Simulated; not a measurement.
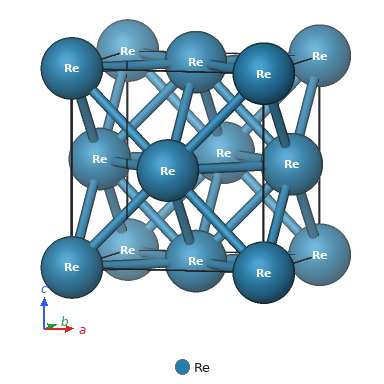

We look at a ball-and-stick model of the crystal from a general direction. The outline marks the conventional unit cell.

Question: What is the cell content?

Answer: 4 (rhenium), counting shared atoms by their share.

Question: Which of the Bravais lattices applies?

Answer: Face-centred cubic.

Question: Identify the space group.

Answer: Fm-3m (No. 225), with Re on 4a.

Question: Which prototype does it follow?

Answer: Face-centred cubic (Cu type).

Question: What is the topology of the bonding, in broad terms?

Answer: The bonds build a three-dimensional framework.

Origin of the cell: a structure listed in the Materials Project. Earlier steps of the study may have refined or changed the cell and positions. It was run through an electronic-structure code as a DFT input.

Time and hardware: the r2SCAN single point behind this took 1.3 s on one thread (processor not recorded). The program was a development build.
